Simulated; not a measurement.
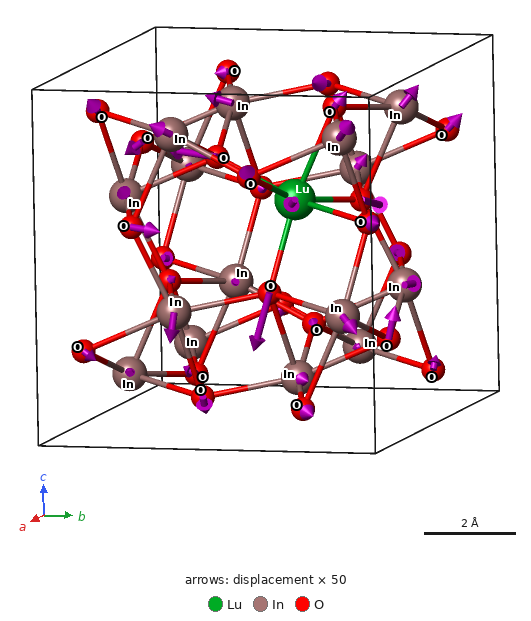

A relaxation of a defect cell of composition LuIn15O24. The starting structure is drawn; purple arrows show the displacements, 50 times their true length.

Style: ball-and-stick. Shown: the cell of the calculation, slightly off an axis.

The calculation used an electronic-structure code, DFT PBE, scalar-relativistic, plane waves, PAW. (plane-wave cutoff 420 eV; k-point mesh 2 × 2 × 2; occupations gaussian; smearing width 0.02 eV; mesh shifted by (0.5, 0.5, 0.5); no spin polarisation; atoms relaxed in a fixed cell; force threshold 0.03 eV/Å; at most 40 steps)

What happened in the run?

The energy falls by 28.0 meV per cell of the calculation in 3 geometry steps. Largest force component: 0.28 eV/Å at the start, 0.017 eV/Å at the end. The largest moves, 0.028 Å, are those of O atoms. Largest moves by element: O 0.028 Å, In 0.018 Å, Lu 0.012 Å. The lattice vectors keep their values. Near-neighbour distances that change, for instance: In–Lu 3.164 → 3.193 Å, In–O 2.288 → 2.265 Å, Lu–O 2.156 → 2.177 Å, Lu–O 2.288 → 2.306 Å. Cost: 44 s on 8 threads of Arm Neoverse V1 (shared host), peak memory 1.5 GiB.

Limits of the set-up: the periodic images lie only 8.1 Å apart, so the values are limited by the cell's size.
